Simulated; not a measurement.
```
CELL_PARAMETERS angstrom
3.35000 0.00000 0.00000
-1.67500 2.90119 0.00000
0.00000 0.00000 5.86000
ATOMIC_POSITIONS crystal
Ta 0.00000 0.00000 0.00000
S 0.33333 0.66667 0.25000
S 0.66667 0.33333 0.75000
```

Space group P-3m1; not relaxed (largest force 1.0 eV/Å); computed pressure about 4 GPa in this cell; computed without spin polarisation.

Level of theory: DFT PBEsol, scalar-relativistic, plane waves, PAW.

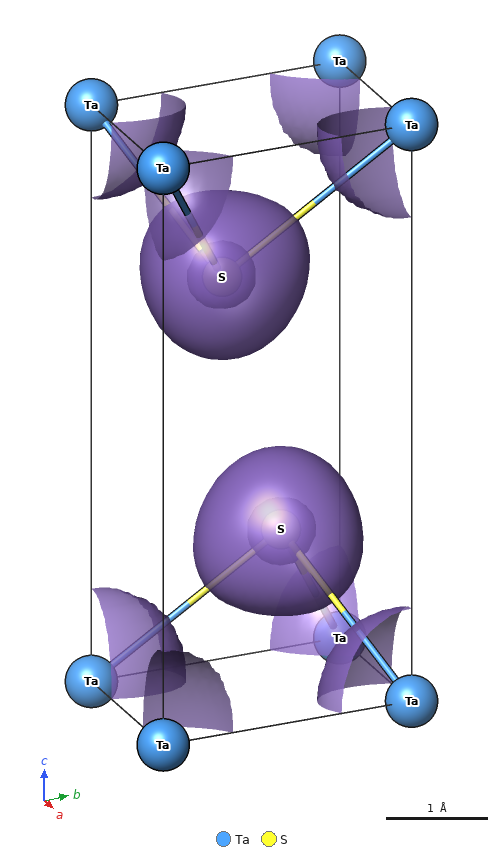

TaS2. Isosurface of the valence electron density at 0.8 e/Å³ (purple), seen slightly off an axis. Sticks mark near contacts.

Core electrons are frozen (PAW), and the valence fields are smoothed inside the atomic spheres.

> How is the density connected at this value?

At this value the density breaks into separate islands; it holds about 55 % of the electrons treated as valence (semicore included). It bridges none of the near contacts. It is pinched off along the shortest Ta–S (2.43 Å) contacts. On the grid the lowest density along these lines, outside the cores, is 0.56 e/Å³ (Ta–S, 2.43 Å).

> Metal or insulator at this level of theory?

It has no gap at the Fermi level in this calculation; for some compounds with open d or f shells that is a failure of the functional, or of the magnetic order tried, and not a property.

Cost: the PBEsol single point behind this (3 atoms in its input) took 18 s (wall time) on one thread (processor not recorded). Command: `dft run input.yaml --threads 1 --pin off --max-ram 1228MiB --backend cpu --events-out ev --progress --plain --runs-dir out`. The program was a development build.
